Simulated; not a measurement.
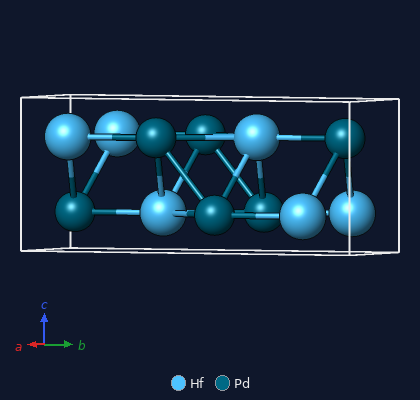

HfPd, space group Cmcm (No. 63), a = 3.281 Å, b = 10.298 Å, c = 4.348 Å, α = 90.00°, β = 90.00°, γ = 90.00°. Geometry: the structure of a calculation's input, shown in its standard cell. Forms under 0.4 % of the area are left out.

Question: Estimate the growth shape by the BFDH rule (face distance proportional to 1/d, absences counted).

Answer: The forms computed, by share of the surface:

```json
{"form": "{020}", "faces": "2", "d (Å)": "5.149", "share of area (%)": "32.8"}
{"form": "{021}", "faces": "4", "d (Å)": "3.322", "share of area (%)": "32.1"}
{"form": "{110}", "faces": "4", "d (Å)": "3.126", "share of area (%)": "24.4"}
{"form": "{111}", "faces": "8", "d (Å)": "2.538", "share of area (%)": "10.7"}
```

Widths along a, b and c stand as 1.00 : 0.58 : 1.17.

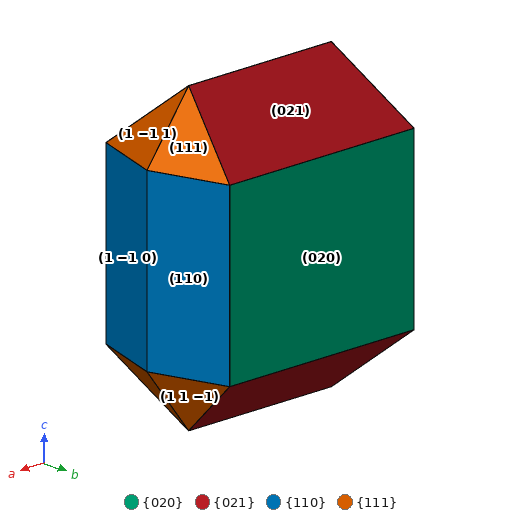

The computed shape, faces indexed. The rule is geometric and ignores bonding and growth conditions.

Cost: the PBE single point behind this (4 atoms in its input) took 38 s (wall time) on one thread (processor not recorded). The program was a development build.
